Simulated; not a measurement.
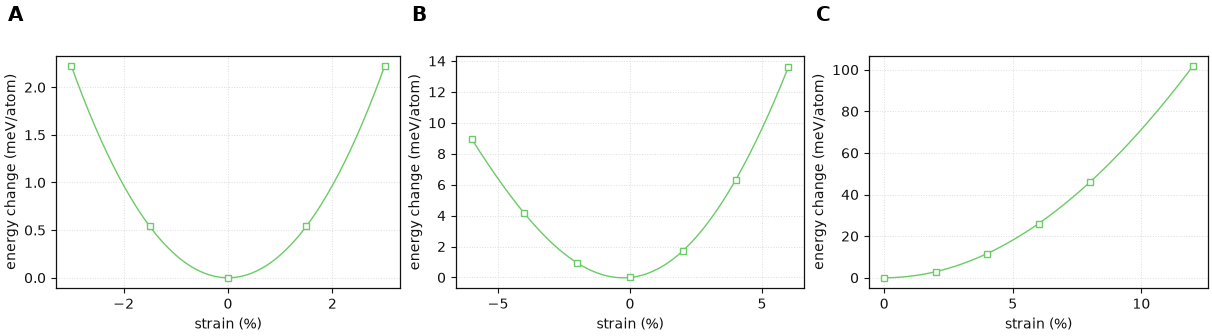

Each panel shows the energy change against strain for one of these solids: Cu, Fm-3m (No. 225), 11.3 Å³/atom, strain kind uniaxial c; Cu₃Sn, Pmmn (No. 59), 13.8 Å³/atom, strain kind shear ca; TaN, P6/mmm (No. 191), 11.4 Å³/atom, strain kind shear ca.

Calculation: energy, stress and cell of a relaxed crystal along a series of strains, atoms and what the cell freedom names relaxed within the symmetry; stress is positive in compression; plane waves with PAW datasets, Γ-centred k mesh; energies extrapolated to zero smearing. Level: PBEsol, no spin polarisation.

Q: Which panel belongs to which solid?

A: A is Cu₃Sn (energy change from 0.00 meV/atom to 2.22 meV/atom); B is Cu (energy change from 0.00 meV/atom to 13.61 meV/atom); C is TaN (energy change from 0 meV/atom to 102 meV/atom).

For Cu, limits of the calculation: given cell holds a small stress on this mesh.

Time and hardware: 18 timed runs behind this (inputs of 2 to 8 atoms) needed 13 s to 3.6 min of wall time each (median 97 s), on 1 to 2 threads of Arm Neoverse V1 or Arm Neoverse V2. The hosts were shared, so the times are rough. The program was a development build.
